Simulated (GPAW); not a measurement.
# FeO (I4/mmm) in GPAW: equation of state

Aim: energy against volume of FeO in PBEsol, for its equilibrium volume and stiffness.

All numbers are computed with GPAW 26.7.0; they aren't measurements. Logs are shortened: lines on timing, memory, paths and dates and some standing lists are left out, and cuts for length are marked. The log counts tension as positive stress, the text compression.

**1. The crystal as given**

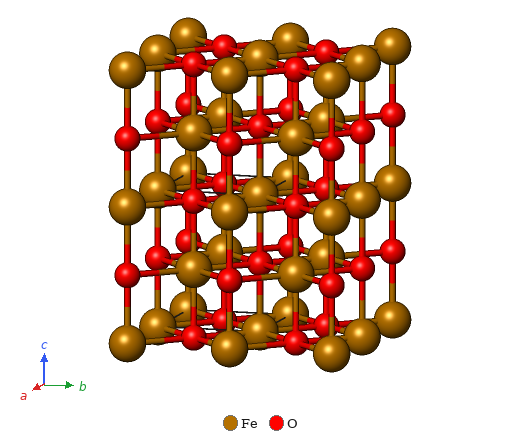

The structure, seen slightly off an axis (iron orange, oxygen red).

The cell comes from a database or a generator and needn't be the stable form of this composition.

**2. Equation of state, PBEsol, collinear spin, ferromagnetic start**

Contents of run.py:

```python
from ase import Atoms
from ase.eos import EquationOfState
from ase.io import Trajectory
from ase.units import GPa
from ase.parallel import parprint
from gpaw import GPAW, PW, setup_paths

setup_paths.insert(0, '.')

atoms = Atoms(['Fe', 'O'],
              cell=[[-1.602103413, 1.602103413, 2.08339225],
                    [1.602103413, -1.602103413, 2.08339225],
                    [1.602103413, 1.602103413, -2.08339225]],
              scaled_positions=[[0.0, 0.0, 0.0],
                                [0.5, 0.5, 0.0]],
              pbc=True)
atoms.set_initial_magnetic_moments([3.0, 0.0])

traj = Trajectory('eos.traj', 'w')
volumes, energies = [], []
for x in [0.94, 0.96, 0.98, 1.0, 1.02, 1.04, 1.06]:
    a = atoms.copy()
    a.set_cell(atoms.cell * x**(1 / 3), scale_atoms=True)
    calc = GPAW(mode=PW(800),
                xc='PBEsol',
                kpts={'size': (12, 12, 12), 'gamma': True},
                occupations={'name': 'fermi-dirac', 'width': 0.05},
                nbands=17,
                convergence={'density': 1e-05, 'energy': 1e-05},
                maxiter=150,
                txt=f'eos-{x:.2f}.txt')
    a.calc = calc
    energies.append(a.get_potential_energy(force_consistent=True))
    volumes.append(a.get_volume())
    p = -a.get_stress()[:3].mean() / GPa
    calc.write(f'eos-{x:.2f}.gpw')
    traj.write(a)
    parprint(f'{x:.2f} {volumes[-1]:10.4f} A^3 {energies[-1]:14.6f} eV {p:9.3f} GPa', flush=True)

v0, e0, B = EquationOfState(volumes, energies, eos='birchmurnaghan').fit()
parprint(f'V0 = {v0:.4f} A^3, E0 = {e0:.6f} eV, B0 = {B / GPa:.2f} GPa')
```

Potentials or basis: PAW data sets generated in the run's folder for this functional, pw.

Started as:

```sh
$ gpaw-setup -f PBEsol Fe O
$ OMP_NUM_THREADS=1 mpirun -n 4 gpaw python run.py
```

What it wrote:

```text
__  _  _
 | _ |_)|_||  |
 |__||  | ||/\| - 26.7.0

Input parameters:
  mode=PW(ecut=800.0),
  convergence={'density': 1e-05, 'energy': 1e-05},
  kpts=MonkhorstPack(size=(12, 12, 12), gamma=True),
  maxiter=150,
  nbands=17,
  occupations=Occupations(name='fermi-dirac', width=0.05),
  xc=XC(name='PBEsol')

Diagonalizing LCAO Hamiltonian
Converting LCAO to pw mode

       O

       Fe

Atoms  # Å, Bohr magnetons
|   | symbol |        x |        y |        z |    initial magnetic moments |
|---|--------|----------|----------|----------|-----------------------------|
| 0 |     Fe | 0.000000 | 0.000000 | 0.000000 | ( 0.0000,  0.0000,  3.0000) |
| 1 |      O | 0.000000 | 0.000000 | 2.040862 | ( 0.0000,  0.0000,  0.0000) |

Unit cell  # Å
| periodic |         x |         y |         z |  lengths |     angles |
|----------|-----------|-----------|-----------|----------|------------|
|      yes | -1.569398 |  1.569398 |  2.040862 | 3.015152 | 117.267883 |
|      yes |  1.569398 | -1.569398 |  2.040862 | 3.015152 | 117.267883 |
|      yes |  1.569398 |  1.569398 | -2.040862 | 3.015152 |  94.801117 |

Number of symmetries: 16
Symmetry operations  # r_c * U_cc + t_c -> r_c
|    | kind |            matrix            |
|----|------|------------------------------|
|  0 |  σ   |  1, 1, 1,  0, 0,-1,  0,-1, 0 |
|  1 |  C4  |  1, 1, 1,  0, 0,-1, -1, 0, 0 |
|  2 |  E   |  1, 0, 0,  0, 1, 0,  0, 0, 1 |
|  3 |  σ   |  1, 0, 0,  0, 1, 0, -1,-1,-1 |
|  4 |  σ   |  0, 1, 0,  1, 0, 0,  0, 0, 1 |
|  5 |  C2  |  0, 1, 0,  1, 0, 0, -1,-1,-1 |
|  6 |  C2  |  0, 0, 1, -1,-1,-1,  1, 0, 0 |
|  7 |  S4  |  0, 0, 1, -1,-1,-1,  0, 1, 0 |
|  8 |  C4  |  0, 0,-1,  1, 1, 1,  0,-1, 0 |
|  9 |  σ   |  0, 0,-1,  1, 1, 1, -1, 0, 0 |
| 10 |  σ   |  0,-1, 0, -1, 0, 0,  1, 1, 1 |
| 11 |  C2  |  0,-1, 0, -1, 0, 0,  0, 0,-1 |
| 12 |  C2  | -1, 0, 0,  0,-1, 0,  1, 1, 1 |
| 13 |  i   | -1, 0, 0,  0,-1, 0,  0, 0,-1 |
| 14 |  S4  | -1,-1,-1,  0, 0, 1,  1, 0, 0 |
| 15 |  C2  | -1,-1,-1,  0, 0, 1,  0, 1, 0 |

BZ-sampling:
  Number of BZ points: 1728
  Number of IBZ points: 163

  Monkhorst-Pack size: [12, 12, 12]
  Monkhorst-Pack shift: [0.041666666666666664, 0.041666666666666664, 0.041666666666666664]

K-points  # in reciprocal-cell coordinates
|     |                                coordinates |     weight |
|-----|--------------------------------------------|------------|
|   0 | ( -0.00000000,  -0.00000000,  -0.00000000) | 0.00057870 |
|   1 | (  0.08333333,  -0.08333333,  -0.00000000) | 0.00231481 |
|   2 | (  0.08333333,  -0.08333333,   0.08333333) | 0.00231481 |
|   3 | (  0.08333333,  -0.00000000,  -0.00000000) | 0.00462963 |
|   4 | (  0.08333333,   0.08333333,  -0.08333333) | 0.00115741 |
|   5 | (  0.16666667,  -0.16666667,  -0.00000000) | 0.00231481 |
|   6 | (  0.16666667,  -0.16666667,   0.08333333) | 0.00462963 |
|   7 | (  0.16666667,  -0.16666667,   0.16666667) | 0.00231481 |
|   8 | (  0.16666667,  -0.08333333,  -0.00000000) | 0.00925926 |
|   9 | (  0.16666667,  -0.08333333,   0.08333333) | 0.00462963 |
| ... |                                            |            |
| 162 | (  0.50000000,   0.50000000,   0.50000000) | 0.00057870 |

Plane wave coefficients: 1051
Cutoff: 800.0 eV

Spin-components: 2 (collinear spins)
Bands:           17
Projectors:      11
Spin-degeneracy: 1
Datatype:        complex128

Parallelization:
  kpt:    4
  domain: 1
  band:   1

Density:
  Valence electrons: 14.0
  Components: 2
  Grid points: [20 20 20]
  Charge: 0.0  # |e|

Potential:
  Grid points: [20 20 20]

species:
  Fe:
    name:    Iron
    Z:       26.0
    valence: 8
    core:    18
    charge:  0.0  # [|e|]
    compensation charges:
      type: gauss
      rc: 0.33  # [Å]
      lmax: 2
    cutoffs:
      filter: 2.06  # [Å]
      core: 2.67  # [Å]
    projectors
    | kind |    occ | energy [eV] | rcut [Å] |
    |------|--------|-------------|----------|
    |   4s |  2.000 |      -5.310 |    1.164 |
    |   4p |  0.000 |      -1.300 |    1.058 |
    |   3d |  6.000 |      -7.529 |    1.058 |
    |    s |        |      21.902 |    1.164 |
    |    p |        |      25.911 |    1.058 |
    |    d |        |      19.682 |    1.058 |

    Using partial waves for Fe as LCAO basis

  O:
    name:    Oxygen
    Z:       8.0
    valence: 6
    core:    2
    charge:  0.0  # [|e|]
    compensation charges:
      type: gauss
      rc: 0.21  # [Å]
      lmax: 2
    cutoffs:
      filter: 1.17  # [Å]
      core: 0.83  # [Å]
    projectors
    | kind |    occ | energy [eV] | rcut [Å] |
    |------|--------|-------------|----------|
    |   2s |  2.000 |     -23.808 |    0.688 |
    |   2p |  4.000 |      -8.972 |    0.598 |
    |    s |        |       3.404 |    0.688 |
    |    p |        |      18.239 |    0.598 |
    |    d |        |       0.000 |    0.619 |

    Using partial waves for O as LCAO basis

Reference energy: -36621.116537  # eV

eigensolver:
  PPCG
  Converge bands: occupied
  niter=2

density mixing:
  MSR1-Mixer
  Pratt-step length: 0.05
  Maximum mixing coefficient: 0.75
  Old densities: 10
  SVD Regularization: 0.005
  Good broyden scale: 1.0
  Trust region scale: 1.0
  Backstep threshold: 4.0
  History deletion threshold: 6.0
  Fourier metric: weight=20.0, sigma=0.015

occupation numbers:
  Fermi-Dirac:
    width: 0.0500  # eV

poisson solver:
  ecut: 6400.0  # eV

xc functional:
  name: PBEsol with 2 nearest neighbor stencil

convergence criteria:
- Maximum integral of absolute [dens]ity change: 1e-05 electrons / valence electron
- Maximum [total energy] change in last 3 cyles: 1e-05 eV / valence electron
- Maximum integral of absolute [eigenst]ate change: 4e-08 eV^2 / valence electron
maximum number of iterations: 150

SCF iterations
|iter     | |      energy | eigst |  dens |  magmom |
|---------|-|-------------|-------|-------|---------|
|iter:   1| |  -17.201060 | -0.05 |       |  +3.0023|
|iter:   2| |  -17.004335 | -2.04 | -0.75 |  +3.0508|
|iter:   3| |  -16.708139 | -1.84 | -0.79 |  +3.4888|
|iter:   4| |  -16.758658 | -2.99 | -1.25 |  +3.7433|
|iter:   5| |  -16.776411 | -2.93 | -1.55 |  +3.9954|
|iter:   6| |  -16.776680 | -4.44 | -2.32 |  +3.9910|
|iter:   7| |  -16.776576 | -5.05 | -2.61 |  +3.9892|
|iter:   8| |  -16.776640c| -5.63 | -2.97 |  +3.9960|
|iter:   9| |  -16.776641c| -6.72 | -3.50 |  +3.9935|
|iter:  10| |  -16.776642c| -7.99c| -4.07 |  +3.9942|
|iter:  11| |  -16.776643c| -7.91c| -4.81 |  +3.9941|
|iter:  12| |  -16.776643c| -9.11c| -5.55c|  +3.9942|

Converged in 12 steps
Energy contributions relative to reference atoms: (reference = -36621.116537)

Energy contributions:
  Kinetic:          25.398305
  Coulomb:         -22.577401
  Zero:              0.257769
  External:          0.000000
  Xc:              -19.849348
  Entropy:          -0.011938
  Spinorbit:         0.000000
  ----------------------------
  Free energy:     -16.782612
  Extrapolated:    -16.776643

dipole moment: (-8.186846, -8.186846, 0.812710)  # |e|*Ang

Total magnetic moment: (0.000000, 0.000000, 3.994175)

Local magnetic moments
|        x |        y |        z |
|----------|----------|----------|
| 0.000000 | 0.000000 | 3.522779 |  # Fe   0
| 0.000000 | 0.000000 | 0.240265 |  # O    1

Fermi level: 9.080
Eigenvalues  # (at kpt = [-0.000, -0.000, -0.000])
| band index |      eig [eV] | occ [0-1] |      eig [eV] | occ [0-1] |
|------------|---------------|-----------|---------------|-----------|
|          0 |       -11.735 |     1.000 |       -11.178 |     1.000 |
|        ... |               |           |               |           |
|          2 |         5.106 |     1.000 |         5.788 |     1.000 |
|          3 |         5.106 |     1.000 |         5.788 |     1.000 |
|          4 |         5.168 |     1.000 |         8.233 |     1.000 |
|          5 |         5.168 |     1.000 |         8.233 |     1.000 |
|          6 |         5.302 |     1.000 |         8.579 |     1.000 |
|          7 |         5.445 |     1.000 |         8.775 |     0.998 |
|          8 |         5.453 |     1.000 |         9.067 |     0.562 |
|          9 |         9.072 |     0.540 |        10.341 |     0.000 |
|         10 |        24.246 |     0.000 |        24.261 |     0.000 |
|         11 |        25.857 |     0.000 |        26.789 |     0.000 |
|         12 |        25.857 |     0.000 |        26.930 |     0.000 |
|         13 |        25.908 |     0.000 |        26.930 |     0.000 |
|         14 |        28.276 |     0.000 |        29.909 |     0.000 |
|         15 |        28.276 |     0.000 |        29.909 |     0.000 |
|         16 |        30.889 |     0.000 |        32.109 |     0.000 |

No gap
No difference between direct/indirect transitions

Stress tensor  # eV/Ang^3
|        x |        y |         z |
|----------|----------|-----------|
| 0.054376 | 0.000000 |  0.000000 |
| 0.000000 | 0.054376 |  0.000000 |
| 0.000000 | 0.000000 | -0.010048 |

# Writing to eos-0.94.gpw (mode='')
```

Run time: 4.2 min. Hardware: 4 MPI ranks of Arm Neoverse V1, shared host; peak memory 0.36 GiB.

Results:

| Property | Result |
| --- | --- |
| Equilibrium volume | 9.82 Å³/atom (rough: see the caveat) |
| Bulk modulus at fixed shape and positions | 210 GPa (rough) |

Energy against volume, from the lowest point:
```tsv
volume (Å³/atom)	energy (meV/atom)
10.053	0.00
10.267	8.68
10.481	21.95
10.695	39.43
10.909	60.47
11.123	84.68
11.337	111.67
```

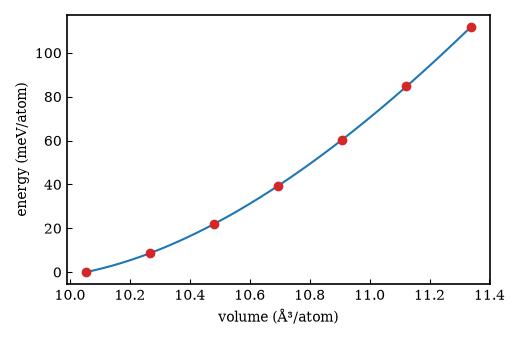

Energy against volume with the fitted curve.

Caveat: the minimum lies outside the volumes run; the cell was scaled at fixed shape and fractional positions, which overstates the stiffness of a crystal with free parameters, most of all of layers and chains.
